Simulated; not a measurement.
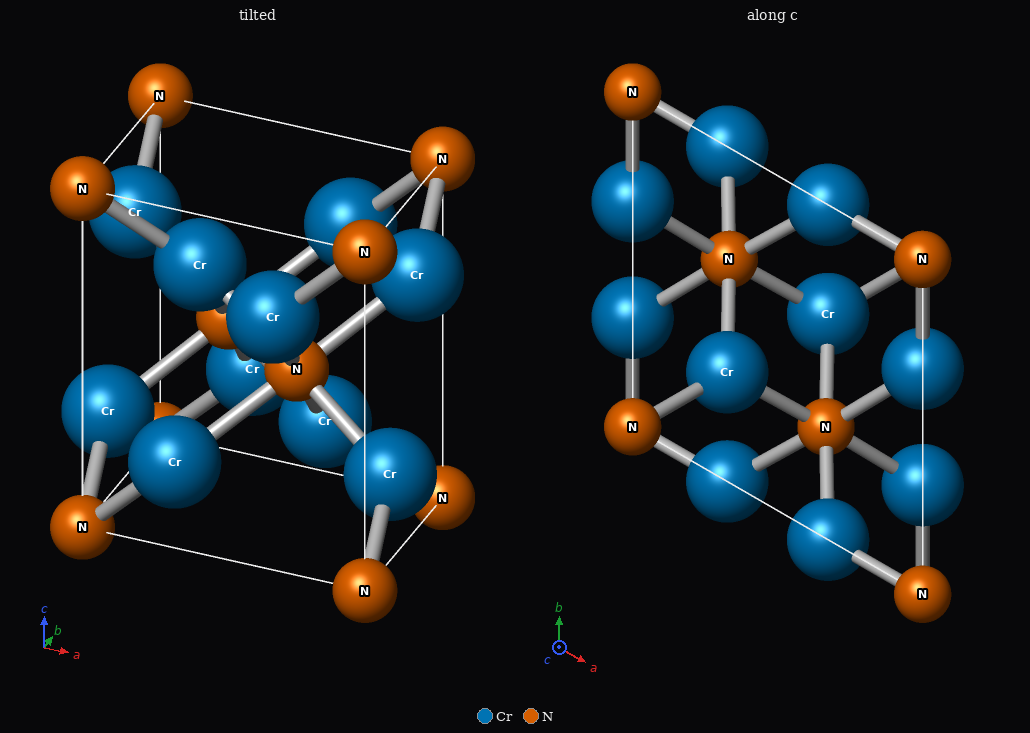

This ball-and-stick model is shown slightly off an axis and along the c axis. The wireframe shows the conventional unit cell. Cell: a = 4.72 Å, b = 4.72 Å, c = 4.36 Å, α = 90.00°, β = 90.00°, γ = 120.00°.

It goes back to a measured structure from the Crystallography Open Database. Earlier steps of the study, as a rule a relaxation of our own, may have changed the cell and positions, so they can lie some per cent off the listed ones. It was run through an electronic-structure code as a DFT input.

Describe the crystal.

Answer. Chemical formula Cr2N. Space group P-31m (No. 162), lattice primitive hexagonal. The cell has 9 atoms, namely 6 Cr, 3 N. Cr is coordinated by three N at about 1.9 Å. Each N is bonded to six Cr in an octahedral arrangement at about 1.9 Å. Some metal-metal contacts may not be counted. The bonds build a three-dimensional framework.

The numbers come from DFT PBEsol, scalar-relativistic, plane waves, PAW, using cutoff 420 eV, a 12×12×8 mesh of k-points, Gaussian smearing of 0.1 eV, no spin polarisation (a spin-restricted run, not always the ground state).

What is the electronic character?

Answer. No gap: in this calculation bands cross the Fermi level.

What net charge does each kind of atom have (Bader)?

Answer. Cr +0.77 e; N -1.59 to -1.50 e.

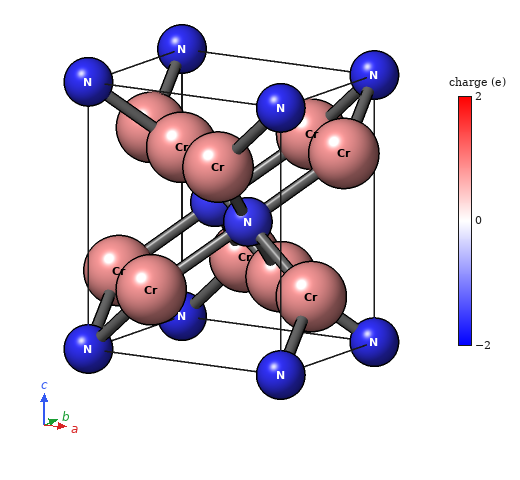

The atoms coloured by those charges. The run's cell of 9 atoms is drawn.

Can this geometry be taken as optimised?

Answer. Yes. All forces vanish to within 0.01 eV/Å. The pressure is 0.0 GPa, close to zero.

Run time: a run of the PBEsol single point behind this (9 atoms in its input) took 2.8 min (wall time) on 2 threads of Intel Xeon Platinum 8259CL (Skylake/Cascade Lake), with a peak memory of 1.5 GiB. Launch command: `dft run input.yaml --threads 2 --pin off --max-ram 5120MiB --backend cpu --events-out ev --progress --plain --runs-dir out`. The host was shared, and the program was a development build.
